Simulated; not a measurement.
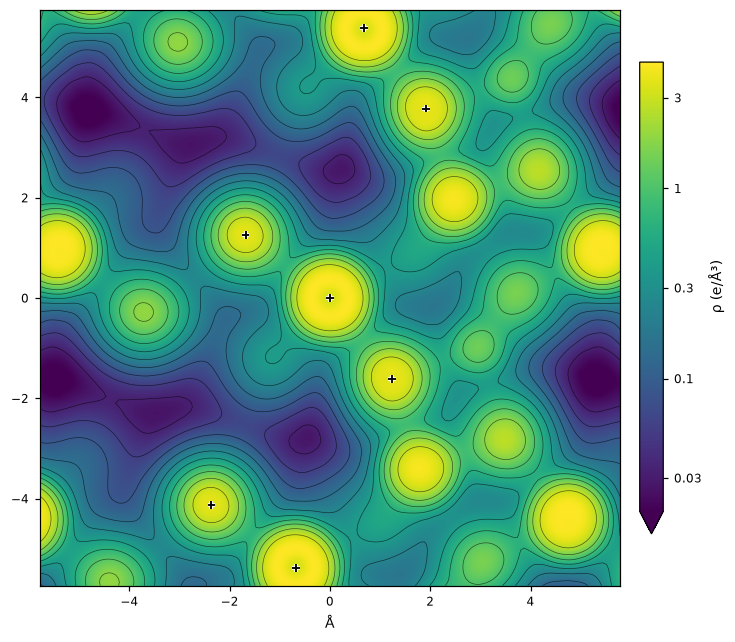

The valence electron density on a plane through atoms (crosses mark nuclei in the plane).

Method: DFT LDA, scalar-relativistic, plane waves, PAW.

Candidates:
A. CaAsPt, a = 4.11 Å, b = 4.11 Å, c = 43.64 Å, α = 90.00°, β = 90.00°, γ = 90.00°. Space group I4₁md; a cell that goes back to a database of computed crystals (as listed there, or changed since), not necessarily the ambient phase.
B. Ta3N5, a = 3.85 Å, b = 10.16 Å, c = 10.17 Å, α = 90.00°, β = 90.00°, γ = 90.00°. Space group Cmcm.

**Which candidate gave the map?**

Candidate B: Ta3N5 on the (111) plane of the conventional cell, which holds Ta and N. Ta–N (2.03 Å): the density is about 0.88 e/Å³ at the midpoint. Ta–N (2.11 Å): ρ is about 0.73 e/Å³ halfway.

Cost: of two timed runs behind this (LDA cell relaxation), the shorter took 6.1 min of wall time and the longer 19 min, on 4 to 8 threads of AMD EPYC 7R13 (Zen 3) or Intel Xeon at 2.5 GHz (Skylake/Cascade Lake). Shared hosts; development build.
